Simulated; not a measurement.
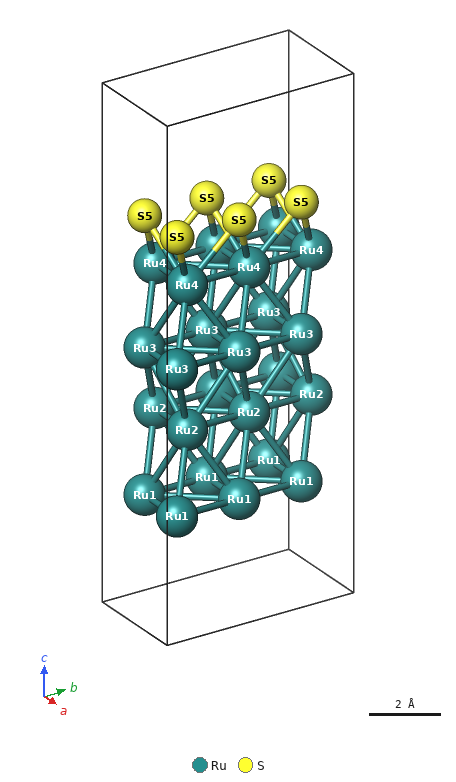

The structure as given in the input (ball-and-stick view of the 2 × 3 repeat of the cell, with the vacuum cut short, seen slightly off an axis; atoms are numbered from 1 in the order of the input). An atom can appear more than once, as a periodic image.

## Ru₄S: geometry relaxation (part 1 of 2)

- system: Ru₄S (slab, 5 atoms in the cell)
- method: DFT PBE, scalar-relativistic, plane waves, PAW, PAW set soft_1, no spin polarisation

The structure derives from an entry of the Crystallography Open Database. The input holds or restrains some coordinates. Figures and captions count atoms from 1; the log counts them from 0 in places.

Input:
```yaml
crystal:
  lattice:
    - [2.7197977462, 0.0, 0.0]
    - [-1.3598988731, 2.3554139414, 0.0]
    - [0.0, 0.0, 21.8663388879]
  atoms:
    - { symbol: Ru, position: [0.6666666667, 0.3333333333, 0.1829295714] }
    - { symbol: Ru, position: [0.3333333333, 0.6666666667, 0.2811778374] }
    - { symbol: Ru, position: [0.6666666667, 0.3333333333, 0.3790816285] }
    - { symbol: Ru, position: [0.3333333333, 0.6666666667, 0.4740774823] }
    - { symbol: S, position: [0.6666666667, 1.3333333333, 0.5549022872] }
basis:
  ecutwfc: 420
kpoints:
  mp_grid: { grid: [12, 12, 1] }
hamiltonian:
  xc: pbe
  pseudopotentials: { kind: paw, paw: { folder: soft_1 } }
scf:
  occupations: { method: gaussian, width: 0.1 }
output:
  forces: true
  eigenvalues: true
  write_density: true
  write_potential: true
  elf: true
  volumetric_format: npy
relax:
  adjacent_minimum: "off"
  f_tol: 0.025
  max_steps: 16
  constraints: [{ sites: [0, 1, 2, 3] }, { sites: [4], fix: xy }]
efield:
  axis: 3
  dipole_correction: true
  ramp_width: 0.04
```

Hardware: 1 thread of Intel Xeon @ 2.50GHz (Skylake/Cascade Lake), 32 GiB of memory available, shared host.

Launch command:
```bash
dft run input.yaml --threads 1 --pin off --max-ram 3072MiB --backend cpu --events-out ev --progress --plain --runs-dir out
```

The program's output:
```
Engine: dft, x86_64-unknown-linux-gnu
Pseudopotentials: kind: paw
Pseudopotential: Ru, paw, valence charge 16, recommended cutoff 420 eV (normal), [file]
Pseudopotential: S, paw, valence charge 6, recommended cutoff 420 eV (normal), [file]
Functional definition: PBE
  parameter kappa = 0.804
  parameter beta = 0.06672455060314922
  exchange = pbe_x(kappa = kappa, mu = beta*pi^2/3)
  correlation = pbe_c(beta = beta)
Crystal: 5 atoms, lattice volume = 140.081 Å³
Basis set: ecut = 420 eV, 2767 PW (Γ), exchange–correlation on 40×40×300 points (8 copies of the dense FFT grid, shifted against one another)
Bands: 42, of which v1, the nominal top of the filled ones, is band 35 counted from 1 (34 counted from 0)
Symmetry: 6 space group operations
Space group: P3m1 (ITA 156), of the structure as read, at distance tolerance 5.2e-5 Å
k-points: 19 of 144 (time reversal used)
Non-local potential: Ru, projectors of the file, l = 0: 3, l = 1: 2, l = 2: 2, l = 3: 1
Non-local potential: S, projectors of the file, l = 0: 2, l = 1: 2, l = 2: 1
PAW form: soft (Blöchl's): semilocal exchange-correlation on the pseudo side does not see the compensation charge
PAW one-centre angular grid: Ru, 590 points (default); XC on 64 Gauss nodes
PAW one-centre angular grid: S, 110 points (default); XC on 64 Gauss nodes
Initial density: superposition of atomic densities (neutral atoms: chi_scale 0, normalization atom)
Initial wavefunctions: pseudopotential atomic-orbital guess
Functional: x = pbe(κ = 0.804, μ = 0.2195149727645171), c = pbe(β = 0.06672455060314922)
SCF iter   1: F=—  HF=-24418.115216 eV  |F-HF|=—  |Δ(HF+E_count)|=         —  Δρ=7.42e-2  dr2=1.43e1  ethr=3.10e-3  p=-0.000 e·Å  D=-8.36e-7 V/Å  ΔV_dip=0.00 eV  dr2_dipole=1.46e0  V_vac-E_F(+/−)=5.81/5.81 eV  ⟨swp⟩=9.3  Hψ=3897  notcnv=0
efield: sawtooth ramp at fractional position 0.8489 (placed from the atoms, in the widest stretch of the axis that holds none; the zero of the levels goes with the place), width 0.0400; the density the first Hamiltonian is built on has a dipole p = -0.000 e·Å; the dipole correction subtracts the counter field D = -8.36e-7 V/Å, which shifts the + side's vacuum level by +0.00 eV against the − side's; the planar-averaged density in the ramp window peaks in size at 4.3e-6 e/Å³
preconditioner: auto → LDOS  [metal: Δε(μ)=0.018 eV  Ē_g=5.832 eV  σ=0.100 eV  W_gap=0.10  n_scr=16 (ndim 8)  ℏωp=19.3 eV  f_vac=0.472  D(μ)=7.90/eV (n_scr^D=100)  β→1.0]
SCF iter   2: F=—  HF=-24417.175637 eV  |F-HF|=—  |Δ(HF+E_count)|=   9.40e-1  Δρ=6.52e-2  dr2=5.60e0  ethr=3.10e-3  p=0.036 e·Å  D=4.60e-2 V/Å  ΔV_dip=-1.01 eV  dr2_dipole=3.81e-4  V_vac-E_F(+/−)=4.51/5.52 eV  ⟨swp⟩=3.8  Hψ=2196  notcnv=0  defer=22
SCF iter   3: F=—  HF=-24415.579744 eV  |F-HF|=—  |Δ(HF+E_count)|=    1.60e0  Δρ=1.05e-2  dr2=3.21e-1  ethr=3.10e-3  p=0.024 e·Å  D=3.14e-2 V/Å  ΔV_dip=-0.69 eV  dr2_dipole=5.10e-3  V_vac-E_F(+/−)=4.78/5.46 eV  ⟨swp⟩=3.0  Hψ=1874  notcnv=0  defer=22
SCF iter   4: F=—  HF=-24415.516697 eV  |F-HF|=—  |Δ(HF+E_count)|=   6.30e-2  Δρ=3.08e-3  dr2=3.97e-2  ethr=4.59e-4  p=0.024 e·Å  D=3.10e-2 V/Å  ΔV_dip=-0.68 eV  dr2_dipole=9.97e-4  V_vac-E_F(+/−)=4.64/5.32 eV  ⟨swp⟩=3.3  Hψ=1677  notcnv=0  defer=23
SCF iter   5: F=—  HF=-24415.511761 eV  |F-HF|=—  |Δ(HF+E_count)|=   4.94e-3  Δρ=1.21e-3  dr2=5.00e-3  ethr=5.67e-5  p=0.025 e·Å  D=3.21e-2 V/Å  ΔV_dip=-0.70 eV  dr2_dipole=3.41e-4  V_vac-E_F(+/−)=4.58/5.29 eV  ⟨swp⟩=2.3  Hψ=1205  notcnv=0  defer=23
SCF iter   6: F=—  HF=-24415.512610 eV  |F-HF|=—  |Δ(HF+E_count)|=   8.49e-4  Δρ=4.02e-4  dr2=1.79e-3  ethr=7.15e-6  p=0.023 e·Å  D=3.00e-2 V/Å  ΔV_dip=-0.66 eV  dr2_dipole=7.63e-4  V_vac-E_F(+/−)=4.53/5.18 eV  ⟨swp⟩=2.2  Hψ=1156  notcnv=0  defer=23
SCF iter   7: F=—  HF=-24415.512492 eV  |F-HF|=—  |Δ(HF+E_count)|=   1.18e-4  Δρ=2.24e-4  dr2=3.86e-4  ethr=2.56e-6  p=0.022 e·Å  D=2.82e-2 V/Å  ΔV_dip=-0.62 eV  dr2_dipole=2.45e-4  V_vac-E_F(+/−)=4.51/5.13 eV  ⟨swp⟩=2.0  Hψ=922  notcnv=0  defer=23
SCF iter   8: F=-24415.512500 eV  HF=-24415.512503 eV  |F-HF|=3.06e-6  |Δ(HF+E_count)|=   1.09e-5  Δρ=8.28e-5  dr2=1.08e-5  ethr=2.23e-8  p=0.021 e·Å  D=2.67e-2 V/Å  ΔV_dip=-0.58 eV  dr2_dipole=2.98e-6  V_vac-E_F(+/−)=4.51/5.10 eV  ⟨swp⟩=20.8  Hψ=9210  notcnv=0
SCF 1 converged in 8 iterations: F = -24415.512500 eV  dr2 = 1.08e-5
  greatest PAW one-centre occupation: 1.000 electrons in one spin orbital (limit 2), on the Ru atom at site 3 (counted from 0), in its partial waves of l = 0
relax step   1: F+E_penalty+E_count = -24415.51249990 eV  Δ(F+E_penalty+E_count) = +0.000e0 eV  max|allowed force component| = 5.889e-2 eV/Å  Δτ_max = 0.0000 Å  (8 SCF iters, dr2 threshold 1.56e-5 eV, accepted)
Initial density: handed on by an earlier stage of this run
Initial wavefunctions: those handed on with the density
iter 1 solved again at ethr=3.97e-7 eV; its pass at ethr=3.10e-3 eV (dr2=2.78e-4 eV) is discarded
SCF iter   1: F=—  HF=-24415.512635 eV  |F-HF|=—  |Δ(HF+E_count)|=         —  Δρ=1.62e-4  dr2=2.78e-4  ethr=3.97e-7  p=0.021 e·Å  D=2.67e-2 V/Å  ΔV_dip=-0.58 eV  dr2_dipole=1.93e-4  V_vac-E_F(+/−)=4.51/5.10 eV  ⟨swp⟩=2.0  Hψ=2370  notcnv=0
efield: sawtooth ramp at fractional position 0.8489 (handed on by an earlier solve), width 0.0400; the density the first Hamiltonian is built on has a dipole p = 0.021 e·Å; the dipole correction subtracts the counter field D = 2.67e-2 V/Å, which shifts the + side's vacuum level by -0.58 eV against the − side's; the planar-averaged density in the ramp window peaks in size at 7.5e-6 e/Å³
preconditioner: auto → LDOS  [metal: Δε(μ)=0.039 eV  Ē_g=5.473 eV  σ=0.100 eV  W_gap=0.22  n_scr=16 (ndim 8)  ℏωp=19.3 eV  f_vac=0.478  D(μ)=5.96/eV (n_scr^D=48)  β→1.0]
SCF iter   2: F=—  HF=-24415.512634 eV  |F-HF|=—  |Δ(HF+E_count)|=   3.29e-7  Δρ=8.90e-5  dr2=4.58e-5  ethr=3.97e-7  p=0.020 e·Å  D=2.60e-2 V/Å  ΔV_dip=-0.57 eV  dr2_dipole=1.92e-5  V_vac-E_F(+/−)=4.52/5.09 eV  ⟨swp⟩=2.3  Hψ=1039  notcnv=0
SCF iter   3: F=—  HF=-24415.512647 eV  |F-HF|=—  |Δ(HF+E_count)|=   1.26e-5  Δρ=8.96e-5  dr2=1.99e-5  ethr=6.54e-8  p=0.020 e·Å  D=2.59e-2 V/Å  ΔV_dip=-0.57 eV  dr2_dipole=1.55e-6  V_vac-E_F(+/−)=4.52/5.09 eV  ⟨swp⟩=2.6  Hψ=1411  notcnv=0
SCF iter   4: F=—  HF=-24415.512642 eV  |F-HF|=—  |Δ(HF+E_count)|=   5.35e-6  Δρ=1.04e-5  dr2=5.25e-7  ethr=2.84e-8  p=0.020 e·Å  D=2.58e-2 V/Å  ΔV_dip=-0.56 eV  dr2_dipole=1.57e-7  V_vac-E_F(+/−)=4.52/5.09 eV  ⟨swp⟩=3.0  Hψ=1481  notcnv=0
SCF iter   5: F=—  HF=-24415.512642 eV  |F-HF|=—  |Δ(HF+E_count)|=   4.92e-8  Δρ=6.64e-6  dr2=1.71e-7  ethr=1.43e-10  p=0.020 e·Å  D=2.57e-2 V/Å  ΔV_dip=-0.56 eV  dr2_dipole=6.56e-8  V_vac-E_F(+/−)=4.52/5.08 eV  ⟨swp⟩=16.1  Hψ=7390  notcnv=0
SCF iter   6: F=-24415.512642 eV  HF=-24415.512642 eV  |F-HF|=2.00e-8  |Δ(HF+E_count)|=   1.62e-8  Δρ=1.81e-6  dr2=4.16e-8  ethr=1.43e-10  p=0.020 e·Å  D=2.57e-2 V/Å  ΔV_dip=-0.56 eV  dr2_dipole=4.67e-10  V_vac-E_F(+/−)=4.52/5.08 eV  ⟨swp⟩=10.9  Hψ=6088  notcnv=0
SCF 2 converged in 6 iterations: F = -24415.512642 eV  dr2 = 4.16e-8
relax step   2: F+E_penalty+E_count = -24415.51264151 eV  Δ(F+E_penalty+E_count) = -1.416e-4 eV  max|allowed force component| = 2.867e-2 eV/Å  Δτ_max = 0.0031 Å  (6 SCF iters, accepted)
SCF iter   1: F=—  HF=-24415.512683 eV  |F-HF|=—  |Δ(HF+E_count)|=         —  Δρ=1.32e-4  dr2=2.24e-4  ethr=3.61e-6  p=0.020 e·Å  D=2.57e-2 V/Å  ΔV_dip=-0.56 eV  dr2_dipole=1.29e-4  V_vac-E_F(+/−)=4.52/5.08 eV  ⟨swp⟩=2.0  Hψ=1420  notcnv=0
efield: sawtooth ramp at fractional position 0.8489 (handed on by an earlier solve), width 0.0400; the density the first Hamiltonian is built on has a dipole p = 0.020 e·Å; the dipole correction subtracts the counter field D = 2.57e-2 V/Å, which shifts the + side's vacuum level by -0.56 eV against the − side's; the planar-averaged density in the ramp window peaks in size at 6.6e-6 e/Å³
preconditioner: auto → LDOS  [metal: Δε(μ)=0.039 eV  Ē_g=5.470 eV  σ=0.100 eV  W_gap=0.22  n_scr=16 (ndim 8)  ℏωp=19.3 eV  f_vac=0.477  D(μ)=5.92/eV (n_scr^D=48)  β→1.0]
SCF iter   2: F=—  HF=-24415.512673 eV  |F-HF|=—  |Δ(HF+E_count)|=   1.04e-5  Δρ=5.85e-5  dr2=3.12e-5  ethr=3.19e-7  p=0.020 e·Å  D=2.55e-2 V/Å  ΔV_dip=-0.56 eV  dr2_dipole=1.18e-5  V_vac-E_F(+/−)=4.52/5.08 eV  ⟨swp⟩=2.0  Hψ=1283  notcnv=0
SCF iter   3: F=—  HF=-24415.512688 eV  |F-HF|=—  |Δ(HF+E_count)|=   1.55e-5  Δρ=6.66e-5  dr2=1.30e-5  ethr=4.46e-8  p=0.020 e·Å  D=2.56e-2 V/Å  ΔV_dip=-0.56 eV  dr2_dipole=5.09e-7  V_vac-E_F(+/−)=4.52/5.08 eV  ⟨swp⟩=2.7  Hψ=1393  notcnv=0
SCF iter   4: F=—  HF=-24415.512685 eV  |F-HF|=—  |Δ(HF+E_count)|=   3.28e-6  Δρ=8.86e-6  dr2=5.57e-7  ethr=1.86e-8  p=0.020 e·Å  D=2.55e-2 V/Å  ΔV_dip=-0.56 eV  dr2_dipole=2.47e-7  V_vac-E_F(+/−)=4.52/5.08 eV  ⟨swp⟩=2.8  Hψ=1437  notcnv=0
SCF iter   5: F=-24415.512685 eV  HF=-24415.512685 eV  |F-HF|=2.60e-8  |Δ(HF+E_count)|=   1.77e-8  Δρ=4.07e-6  dr2=4.41e-8  ethr=1.43e-10  p=0.020 e·Å  D=2.55e-2 V/Å  ΔV_dip=-0.56 eV  dr2_dipole=1.06e-8  V_vac-E_F(+/−)=4.52/5.08 eV  ⟨swp⟩=16.1  Hψ=7270  notcnv=0
SCF 3 converged in 5 iterations: F = -24415.512685 eV  dr2 = 4.41e-8
relax step   3: F+E_penalty+E_count = -24415.51268484 eV  Δ(F+E_penalty+E_count) = -4.332e-5 eV  max|allowed force component| = 7.284e-4 eV/Å  Δτ_max = 0.0030 Å  (5 SCF iters, accepted)
```

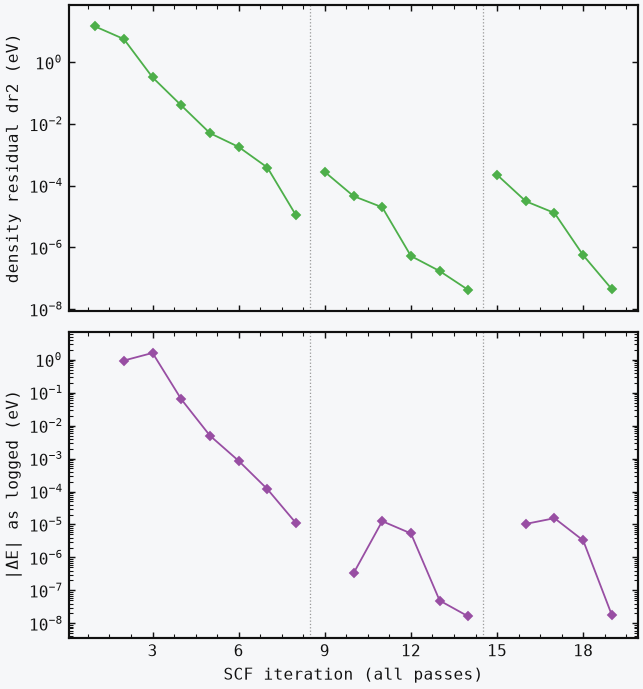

Convergence of the self-consistent field: density residual dr2 and size of the energy change against the SCF iteration. The dotted lines part the SCF passes of the relaxation: geometry steps, rejected trials and re-solves on a re-selected basis. The passes take 8, 6 and 5 iterations.

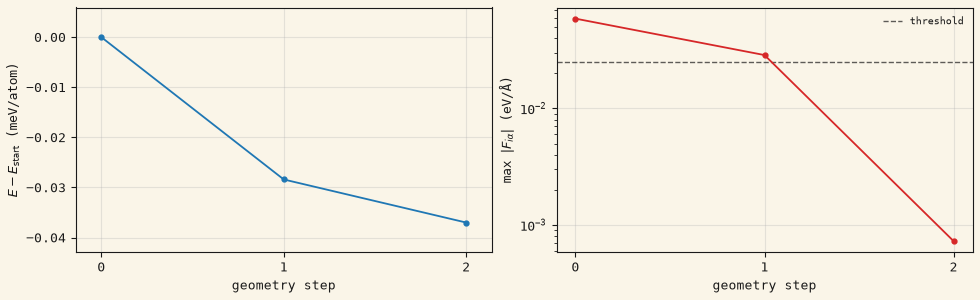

Progress of the restrained relaxation, step by step (the first geometry is step 0 here and step 1 in the log). Over 2 geometry steps the energy falls by next to nothing (0.0 meV per atom). Largest force component left free by the constraints: 0.059 eV/Å at the start, 0.00073 eV/Å at the end. S5 moves most: 0.006 Å. Ru stays in place. The cell doesn't change. Among the contacts that change: Ru4–S5 2.364 → 2.369 Å. (Atoms are counted from 1 in the order of the input.)

Run time: the PBE relaxation behind this (5 atoms in its input) took 33 s (wall time) on one thread of Intel Xeon Platinum 8259CL (Skylake/Cascade Lake). The machine was shared, and the program was a development build.
